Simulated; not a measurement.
Geometry relaxation, with input and output: TiO2

- system: TiO2 (P4₂/nmc, 12 atoms in the cell)
- method: DFT r2SCAN, scalar-relativistic, plane waves, PAW, no spin polarisation

The structure derives from a Materials Project entry. It belongs to a series of runs on one base structure; here: 4 of 4 Hf sites taken by Ti, cell and atoms relaxed. Figures and captions count atoms from 1; the log counts them from 0 in places.

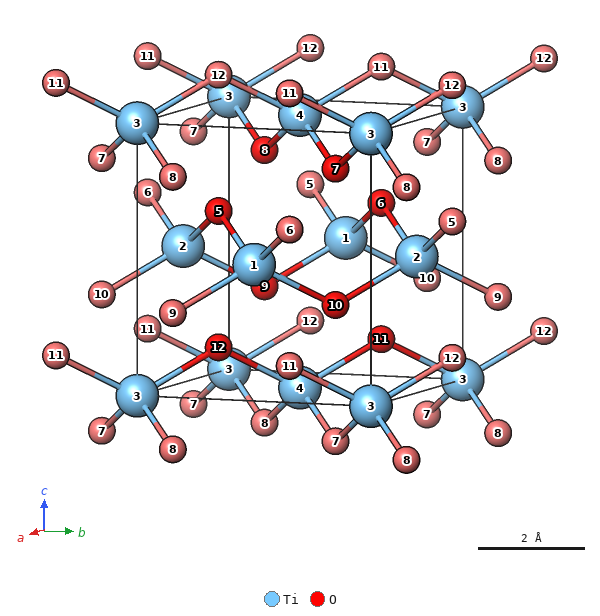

Figure 1. The structure as given in the input (ball-and-stick view of the cell of the calculation, seen slightly off an axis; neighbours outside the cell are drawn fainter; atoms are numbered from 1 in the order of the input). An atom can appear more than once, as a periodic image. Near neighbours in the periodic cell (some may lie outside the picture): Ti has 4 O at 1.88 Å; O has 2 Ti at 1.88 Å.

Results in brief

- outcome: converged
- space group (tolerance 0.01 Å): P4₂/nmc (137)
- electrons treated: 96
- free energy: −14583.8707 eV
- Fermi energy: 11.026 eV
- gap on the k-point mesh: 2.94 eV
- pressure: 0.01 GPa
- final volume: 118.03 Å³
- largest force (length of the vector) at the end: under 0.001 eV/Å
- final cell: a = 4.762 Å, b = 4.762 Å, c = 5.205 Å, α = 90.00°, β = 90.00°, γ = 90.00°
- hardware: 2 threads of Intel Xeon (Sapphire Rapids), 16 GiB of memory available, shared host
- wall time: 32 s (CPU time 64 s)
- peak memory: 0.85 GiB

The input
```yaml
crystal:
  lattice:
    - [3.3671171232, -3.3671171232, 0.0]
    - [3.3671171232, 3.3671171232, 0.0]
    - [0.0, 0.0, 5.2053216105]
  atoms:
    - { symbol: Ti, position: [0.0, 0.5, 0.5] }
    - { symbol: Ti, position: [0.5, 0.0, 0.5] }
    - { symbol: Ti, position: [0.0, 0.0, 0.0] }
    - { symbol: Ti, position: [0.5, 0.5, 0.0] }
    - { symbol: O, position: [0.75, 0.25, 0.6626495841] }
    - { symbol: O, position: [0.25, 0.75, 0.6626495841] }
    - { symbol: O, position: [0.75, 0.75, 0.8373504159] }
    - { symbol: O, position: [0.25, 0.25, 0.8373504159] }
    - { symbol: O, position: [0.25, 0.25, 0.3373504159] }
    - { symbol: O, position: [0.75, 0.75, 0.3373504159] }
    - { symbol: O, position: [0.25, 0.75, 0.1626495841] }
    - { symbol: O, position: [0.75, 0.25, 0.1626495841] }
basis:
  ecutwfc: 500
kpoints:
  mp_grid: { grid: [6, 6, 6] }
hamiltonian:
  xc: r2scan
scf:
  occupations: { method: gaussian, width: 0.02 }
output:
  forces: true
  stress: true
  eigenvalues: true
  write_density: true
  write_potential: true
  elf: true
  volumetric_format: npy
relax:
  adjacent_minimum: "off"
  f_tol: 0.015
  max_steps: 60
  cell: { stress_tol: 0.15 }
```

Run as:
```bash
dft run input.yaml --threads 2 --pin off --max-ram 5120MiB --backend cpu --events-out ev --progress --plain --runs-dir out
```

Log
```
Engine: dft, x86_64-unknown-linux-gnu
Pseudopotentials: kind: paw
Pseudopotential: Ti, paw, valence charge 12, recommended cutoff 500 eV (meta_gga), Ti.paw
Pseudopotential: O, paw, valence charge 6, recommended cutoff 500 eV (meta_gga), O.paw
Functional definition: r2SCAN
  parameter k0 = 0.174
  parameter k1 = 0.065
  parameter a1 = 4.9479
  exchange = r2scan_x(k0 = k0, k1 = k1, a1 = a1)
  correlation = r2scan_c
Crystal: 12 atoms, lattice volume = 118.030 Å³
Basis set: ecut = 500 eV, 3027 PW (Γ), exchange–correlation on 144×144×160 points (64 copies of the dense FFT grid, shifted against one another)
Bands: 60, of which v1, the nominal top of the filled ones, is band 48 counted from 1 (47 counted from 0)
Symmetry: 32 space group operations
Space group: P42/nmc (ITA 137), of the structure as read, at distance tolerance 4.9e-5 Å
k-points: 40 of 216
Non-local potential: Ti, projectors of the file, l = 0: 3, l = 1: 2, l = 2: 3, l = 3: 1
Non-local potential: O, projectors of the file, l = 0: 2, l = 1: 2, l = 2: 1
PAW form: soft (Blöchl's): semilocal exchange-correlation on the pseudo side does not see the compensation charge
PAW frozen core: Ti, regenerated for the run's functional (the file was generated under x = pbe(κ = 0.804, μ = 0.2195149727645171), c = pbe(β = 0.06672455060314922))
PAW frozen core: O, regenerated for the run's functional (the file was generated under x = pbe(κ = 0.804, μ = 0.2195149727645171), c = pbe(β = 0.06672455060314922))
PAW one-centre angular grid: Ti, 590 points (default); XC on 160 Gauss nodes
PAW one-centre angular grid: O, 302 points (default); XC on 160 Gauss nodes
Initial density: superposition of atomic densities (neutral atoms: chi_scale 0, normalization atom), corrected by the library's trained network
Initial wavefunctions: pseudopotential atomic-orbital guess
Functional: x = r2scan, c = r2scan; τ floored in thin density (d = 2e-4 eV/Å³)
SCF iter   1: F=—  HF=-14583.809246 eV  |F-HF|=—  |Δ(HF+E_count)|=         —  Δρ=3.10e-2  dr2=1.29e0  dr2_τ=8.49e-1  ethr=1.77e-3  ⟨swp⟩=5.3  Hψ=8863  notcnv=0
preconditioner: auto → Resta (q_TF=auto, 2.636 Å⁻¹)  ε∞=7.3  [insulator: Δε(μ)=3.470 eV  Ē_g=10.909 eV  σ=0.020 eV  W_gap=1.00  n_scr=28 (ndim 8)  ℏωp=27.3 eV  f_vac=0.008  D(μ)=0.00/eV (n_scr^D=0)  ε∞_Penn≈7.3]
SCF iter   2: F=—  HF=-14583.881511 eV  |F-HF|=—  |Δ(HF+E_count)|=   7.23e-2  Δρ=1.40e-2  dr2=1.20e-1  dr2_τ=6.96e-2  ethr=1.35e-3  ⟨swp⟩=3.3  Hψ=4914  notcnv=0  defer=237
SCF iter   3: F=—  HF=-14583.869177 eV  |F-HF|=—  |Δ(HF+E_count)|=   1.23e-2  Δρ=4.57e-3  dr2=1.23e-2  dr2_τ=1.30e-3  ethr=1.25e-4  ⟨swp⟩=2.2  Hψ=3687  notcnv=0  defer=237
SCF iter   4: F=—  HF=-14583.870754 eV  |F-HF|=—  |Δ(HF+E_count)|=   1.58e-3  Δρ=1.40e-3  dr2=1.43e-3  dr2_τ=2.61e-4  ethr=1.28e-5  ⟨swp⟩=2.0  Hψ=3366  notcnv=0  defer=237
SCF iter   5: F=—  HF=-14583.870738 eV  |F-HF|=—  |Δ(HF+E_count)|=   1.62e-5  Δρ=1.80e-4  dr2=2.66e-5  dr2_τ=3.27e-6  ethr=1.49e-6  ⟨swp⟩=2.0  Hψ=3366  notcnv=0  defer=237
SCF iter   6: F=—  HF=-14583.870738 eV  |F-HF|=—  |Δ(HF+E_count)|=   2.44e-7  Δρ=4.26e-5  dr2=2.60e-6  dr2_τ=1.36e-7  ethr=2.77e-8  ⟨swp⟩=3.0  Hψ=4424  notcnv=0  defer=237
SCF iter   7: F=—  HF=-14583.870738 eV  |F-HF|=—  |Δ(HF+E_count)|=   1.08e-7  Δρ=1.47e-5  dr2=2.97e-7  dr2_τ=1.67e-8  ethr=2.71e-9  ⟨swp⟩=2.0  Hψ=3101  notcnv=0  defer=237
SCF iter   8: F=-14583.870738 eV  HF=-14583.870738 eV  |F-HF|=3.40e-10  |Δ(HF+E_count)|=   2.34e-8  Δρ=1.40e-6  dr2=2.95e-9  dr2_τ=3.23e-10  ethr=1.04e-10  ⟨swp⟩=12.6  Hψ=14542  notcnv=0
SCF 1 converged in 8 iterations: F = -14583.870738 eV  dr2 = 2.95e-9
  greatest PAW one-centre occupation: 0.999 electrons in one spin orbital (limit 2), on the Ti atom at site 3 (counted from 0), in its partial waves of l = 0
relax step   1: F+E_penalty+E_count = -14583.87073789 eV  Δ(F+E_penalty+E_count) = +0.000e0 eV  max|allowed force component| = 1.174e-4 eV/Å  Δτ_max = 0.0000 Å  P = +0.007 GPa  Ω = 118.030 Å³  (8 SCF iters, dr2 threshold 1.00e-7 eV, accepted)
Initial density: handed on by an earlier stage of this run
Initial wavefunctions: pseudopotential atomic-orbital guess (no wavefunctions were taken with the density)
iter 1 solved again at ethr=1.35e-8 eV; its pass at ethr=3.10e-3 eV (dr2=1.29e-5 eV) is discarded
SCF iter   1: F=—  HF=-14583.870738 eV  |F-HF|=—  |Δ(HF+E_count)|=         —  Δρ=1.38e-6  dr2=2.72e-9  dr2_τ=3.72e-10  ethr=1.35e-8  ⟨swp⟩=3.5  Hψ=15168  notcnv=0
preconditioner: auto → Resta (q_TF=auto, 2.636 Å⁻¹)  ε∞=7.9  [insulator: Δε(μ)=2.938 eV  Ē_g=10.434 eV  σ=0.020 eV  W_gap=1.00  n_scr=28 (ndim 8)  ℏωp=27.3 eV  f_vac=0.011  D(μ)=0.00/eV (n_scr^D=0)  ε∞_Penn≈7.9]
SCF iter   2: F=—  HF=-14583.870738 eV  |F-HF|=—  |Δ(HF+E_count)|=   3.19e-8  Δρ=1.01e-6  dr2=1.58e-9  dr2_τ=4.69e-11  ethr=2.83e-12  ⟨swp⟩=3.0  Hψ=4969  notcnv=0
SCF iter   3: F=—  HF=-14583.870738 eV  |F-HF|=—  |Δ(HF+E_count)|=  4.98e-10  Δρ=1.19e-6  dr2=1.53e-9  dr2_τ=1.83e-10  ethr=1.12e-12  ⟨swp⟩=7.0  Hψ=11258  notcnv=0
SCF iter   4: F=-14583.870738 eV  HF=-14583.870738 eV  |F-HF|=2.91e-11  |Δ(HF+E_count)|=  2.13e-10  Δρ=2.76e-7  dr2=4.42e-11  dr2_τ=8.94e-12  ethr=1.12e-12  ⟨swp⟩=4.8  Hψ=11084  notcnv=0
SCF 2 converged in 4 iterations: F = -14583.870738 eV  dr2 = 4.42e-11
relax step   2: F+E_penalty+E_count = -14583.87073789 eV  Δ(F+E_penalty+E_count) = -2.801e-10 eV  max|allowed force component| = 1.149e-4 eV/Å  Δτ_max = 0.0000 Å  P = +0.007 GPa  Ω = 118.030 Å³  stress off target by 8.75e-3 GPa  SCF on the basis re-selected at this cell (its energy is not comparable with the rows above)  (4 SCF iters)
```

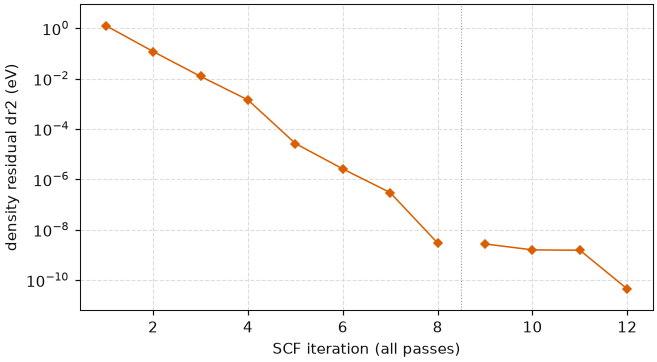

Figure 2. Convergence of the self-consistent field: density residual dr2 against the SCF iteration. The dotted lines part the SCF passes of the relaxation: geometry steps, rejected trials and re-solves on a re-selected basis. The passes take 8 and 4 iterations.

```
basis re-selected at this cell: Δ(F+E_penalty+E_count) = -2.801e-10 eV, ΔP = -0.000 GPa vs the last step (what re-selecting the basis moved, of the pressure what is left beyond the Pulay correction that the steps carried, after the strain that the cell walked since its last selection, with what the two solves' SCF thresholds leave and, on support functions, any second-order correction that the steps lacked; it is no measure of the basis error at this ecutwfc). This SCF's stress stands 8.75e-3 GPa from its target on what of the cell is left free (relax.cell.stress_tol is 1.50e-1 GPa) and its largest allowed force component is 1.15e-4 eV/Å (relax.f_tol is 1.50e-2 eV/Å): within both
SCF converged after 4 iterations
Free energy (F): -14583.870738 eV
Harris-Foulkes:  -14583.870738 eV  (|F-HF|=2.91e-11)
Internal energy: -14583.870738 eV  (E = F + TS)
E sigma→0 (E₀):  -14583.870738 eV
Fermi energy:    11.026074 eV
--- Per-component energies (eV) ---
  E_band       = -771.760832
  E_kinetic    = 2506.949646
  E_local      = -5599.401259  (includes V_loc(G=0)·N_el)
  E_nonlocal   = 387.792425
  E_hartree    = 2114.299747
  E_xc         = -966.839934
  E_vxc        = -1387.881827  (∫ρ·V_xc dr)
  E_paw        = -5496.533988  (= ΣΔE_a)
  E_vpaw       = -998.979580  (= ΣTr[D̂ρ^β])
  E_aug_tail   = 0.008740  (compensation charges beyond the density's cutoff)
  E_vtau       = 91.151695  (kinetic-family band-sum trace: ∫τ·v_τ [+ j·A + Jᵃ·Aᵃ] dr)
  E_ewald      = -7528.876759
  E_core_change = -1.269356  (= ΣΔE_core)
  E_smearing   = -0.000000  (= −TS)
  E_closure    = -0.000000  (closes the sum)
  Σ components = -14583.870738   (vs F -14583.870738, Δ=0.00e0)
--- Forces (eV/Å), atoms counted from 1 ---
  atom   1  Ti     0.00000000     0.00000000     0.00000000
  atom   2  Ti     0.00000000     0.00000000    -0.00000000
  atom   3  Ti     0.00000000     0.00000000     0.00000000
  atom   4  Ti     0.00000000     0.00000000    -0.00000000
  atom   5  O      0.00000000    -0.00000000    -0.00011494
  atom   6  O      0.00000000    -0.00000000    -0.00011494
  atom   7  O      0.00000000     0.00000000     0.00011494
  atom   8  O      0.00000000     0.00000000     0.00011494
  atom   9  O      0.00000000     0.00000000     0.00011494
  atom  10  O      0.00000000     0.00000000     0.00011494
  atom  11  O      0.00000000     0.00000000    -0.00011494
  atom  12  O      0.00000000     0.00000000    -0.00011494
  max |Σ_I F_I| component: 6.94e-18 eV/Å
--- Stress (GPa, compression-positive) ---
        0.008751      -0.000000       0.000000
       -0.000000       0.008751       0.000000
        0.000000       0.000000       0.002683
  P = ⅓ Tr σ = 0.0067 GPa (0.067 kbar)
--- Band table (eV; the first three rows and the last of 40) ---
  k-point 0: bands = ["-49.0989", "-49.0817", "-49.0702", "-49.0702", "-24.4444", "-24.4444", "-24.4378", "-24.3317", "-24.3317", "-24.2924", "-24.2924", "-24.2617", "-24.2116", "-24.2116", "-24.1695", "-24.1695", "-9.6225", "-8.1975", "-7.8646", "-7.8224", "-7.8224", "-7.6601", "-7.6601", "-7.3295", "4.0182", "4.0182", "4.5689", "5.0108", "5.0629", "5.0629", "5.8526", "5.8526", "6.2746", "6.2746", "6.7649", "6.7649", "7.3761", "7.3761", "7.5420", "8.0293", "8.0293", "8.4460", "8.4460", "8.9440", "8.9440", "9.1163", "9.5261", "9.5261", "12.4951", "12.7486", "12.7486", "12.9223", "13.3718", "13.4335", "13.4335", "13.8458", "13.8458", "14.6699", "14.8258", "14.8258"]
  k-point 1: bands = ["-49.0977", "-49.0828", "-49.0702", "-49.0702", "-24.4369", "-24.4369", "-24.4264", "-24.3393", "-24.3393", "-24.2925", "-24.2925", "-24.2738", "-24.2088", "-24.2088", "-24.1723", "-24.1723", "-9.5428", "-8.3202", "-7.8249", "-7.8124", "-7.8124", "-7.6720", "-7.6720", "-7.3523", "4.1126", "4.1126", "4.7060", "5.0957", "5.0957", "5.2830", "5.7838", "5.7838", "6.4243", "6.4243", "6.5443", "6.5443", "7.2866", "7.5857", "7.5857", "7.6412", "7.6412", "8.7212", "8.7212", "8.7873", "8.7873", "8.7890", "9.5340", "9.5340", "12.5225", "12.8229", "12.8229", "12.8923", "13.4426", "13.4815", "13.4815", "13.8287", "13.8287", "14.4523", "14.7102", "14.7102"]
  k-point 2: bands = ["-49.0946", "-49.0860", "-49.0702", "-49.0702", "-24.4165", "-24.4165", "-24.3948", "-24.3601", "-24.3601", "-24.3068", "-24.2926", "-24.2926", "-24.2012", "-24.2012", "-24.1799", "-24.1799", "-9.3176", "-8.6228", "-7.7847", "-7.7847", "-7.7166", "-7.7036", "-7.7036", "-7.4351", "4.3538", "4.3538", "5.1500", "5.1757", "5.1757", "5.5765", "5.5765", "5.9857", "6.2379", "6.2379", "6.6391", "6.8485", "6.8485", "7.2442", "7.2442", "7.8568", "7.8568", "7.9639", "8.1587", "8.1587", "9.1068", "9.1068", "9.5494", "9.5494", "12.5981", "12.8116", "12.9917", "12.9917", "13.5875", "13.5875", "13.6329", "13.7778", "13.7778", "14.1621", "14.4884", "14.4884"]
  k-point 39: bands = ["-49.0802", "-49.0802", "-49.0802", "-49.0802", "-24.4376", "-24.4376", "-24.4376", "-24.4376", "-24.2832", "-24.2832", "-24.2832", "-24.2832", "-24.1815", "-24.1815", "-24.1815", "-24.1815", "-8.3296", "-8.3296", "-8.3296", "-8.3296", "-7.7552", "-7.7552", "-7.7552", "-7.7552", "5.2147", "5.2147", "5.2147", "5.2147", "5.9648", "5.9648", "5.9648", "5.9648", "6.2218", "6.2218", "6.2218", "6.2218", "7.6195", "7.6195", "7.6195", "7.6195", "7.6807", "7.6807", "7.6807", "7.6807", "8.8753", "8.8753", "8.8753", "8.8753", "12.7428", "12.7428", "12.7428", "12.7428", "13.4444", "13.4444", "13.4444", "13.4444", "13.8382", "13.8382", "13.8382", "13.8382"]
--- Relaxed structure (1 steps of the walk, 1 accepted, 1 SCFs on fresh bases) ---
  F+E_penalty+E_count = -14583.87073789 eV   max|allowed force component| = 1.149e-4 eV/Å   (the final SCF, on the basis selected at the relaxed cell)
  cell:  # Å, volume = 118.0304 Å³
    - [3.3671171232, -3.3671171232, 0.0]
    - [3.3671171232, 3.3671171232, 0.0]
    - [0.0, 0.0, 5.2053216105]
  atoms:
    - { symbol: Ti, position: [0.0, 0.5, 0.5] }
    - { symbol: Ti, position: [0.5, 0.0, 0.5] }
    - { symbol: Ti, position: [0.0, 0.0, 0.0] }
    - { symbol: Ti, position: [0.5, 0.5, 0.0] }
    - { symbol: O, position: [0.75, 0.25, 0.6626495841] }
    - { symbol: O, position: [0.25, 0.75, 0.6626495841] }
    - { symbol: O, position: [0.75, 0.75, 0.8373504159000001] }
    - { symbol: O, position: [0.25, 0.25, 0.8373504159000001] }
    - { symbol: O, position: [0.25, 0.25, 0.33735041590000003] }
    - { symbol: O, position: [0.75, 0.75, 0.33735041590000003] }
    - { symbol: O, position: [0.25, 0.75, 0.1626495841] }
    - { symbol: O, position: [0.75, 0.25, 0.1626495841] }
```

Trajectory as extended XYZ (Å, eV, eV/Å), 2 frames, from step=1 to step=2
```
12
Lattice="3.3671 -3.3671 0.0000 3.3671 3.3671 0.0000 0.0000 0.0000 5.2053" Properties=species:S:1:pos:R:3:forces:R:3 step=1 energy=-14583.87074 pressure_GPa=0.01
Ti    1.6836    1.6836    2.6027    0.0000   0.0000   0.0000
Ti    1.6836   -1.6836    2.6027    0.0000   0.0000   0.0000
Ti    0.0000    0.0000    0.0000    0.0000   0.0000   0.0000
Ti    3.3671    0.0000    0.0000    0.0000   0.0000   0.0000
O     3.3671   -1.6836    3.4493    0.0000   0.0000  -0.0001
O     3.3671    1.6836    3.4493    0.0000   0.0000  -0.0001
O     5.0507    0.0000    4.3587    0.0000   0.0000   0.0001
O     1.6836    0.0000    4.3587    0.0000   0.0000   0.0001
O     1.6836    0.0000    1.7560    0.0000   0.0000   0.0001
O     5.0507    0.0000    1.7560    0.0000   0.0000   0.0001
O     3.3671    1.6836    0.8466    0.0000   0.0000  -0.0001
O     3.3671   -1.6836    0.8466    0.0000   0.0000  -0.0001
12
Lattice="3.3671 -3.3671 0.0000 3.3671 3.3671 0.0000 0.0000 0.0000 5.2053" Properties=species:S:1:pos:R:3:forces:R:3 step=2 energy=-14583.87074 pressure_GPa=0.01
Ti    1.6836    1.6836    2.6027    0.0000   0.0000   0.0000
Ti    1.6836   -1.6836    2.6027    0.0000   0.0000   0.0000
Ti    0.0000    0.0000    0.0000    0.0000   0.0000   0.0000
Ti    3.3671    0.0000    0.0000    0.0000   0.0000   0.0000
O     3.3671   -1.6836    3.4493    0.0000   0.0000  -0.0001
O     3.3671    1.6836    3.4493    0.0000   0.0000  -0.0001
O     5.0507    0.0000    4.3587    0.0000   0.0000   0.0001
O     1.6836    0.0000    4.3587    0.0000   0.0000   0.0001
O     1.6836    0.0000    1.7560    0.0000   0.0000   0.0001
O     5.0507    0.0000    1.7560    0.0000   0.0000   0.0001
O     3.3671    1.6836    0.8466    0.0000   0.0000  -0.0001
O     3.3671   -1.6836    0.8466    0.0000   0.0000  -0.0001
```

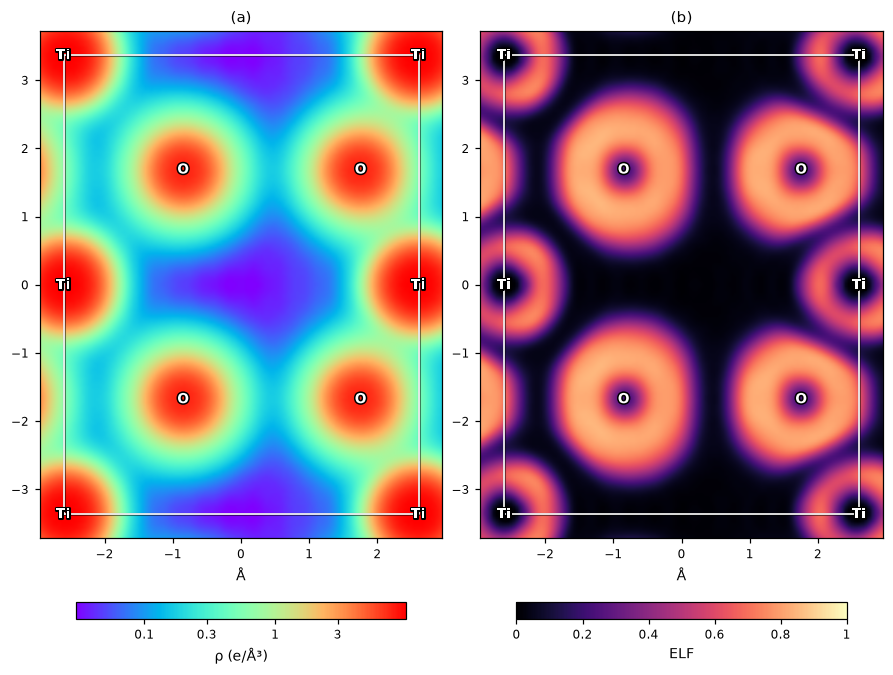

Figure 3. (a) valence electron density; (b) ELF on the (110) plane of the calculation cell. Ti–O (1.88 Å): ρ at the midpoint is about 0.87 e/Å³; the ELF is about 0.25 at the midpoint. Away from the nuclei the density in this plane falls to 0.03 e/Å³ at its lowest. The strong features right at Ti lie inside the PAW spheres (semicore, d or f shells) and say nothing about bonding. Core electrons are frozen (PAW), so the fields are smoothed inside the atomic spheres.

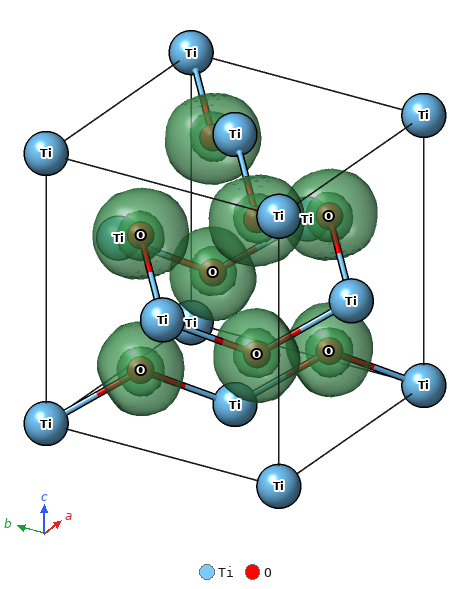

Figure 4. Isosurface of the electron localisation function at 0.75 (green), seen at an oblique angle. Only the valence region is drawn (cores and ρ < 0.01 e/Å³ removed). Sticks mark near contacts. The outline is the calculation cell. Profiles from the grid: Ti–O (1.88 Å): the ELF is about 0.25 at the midpoint.
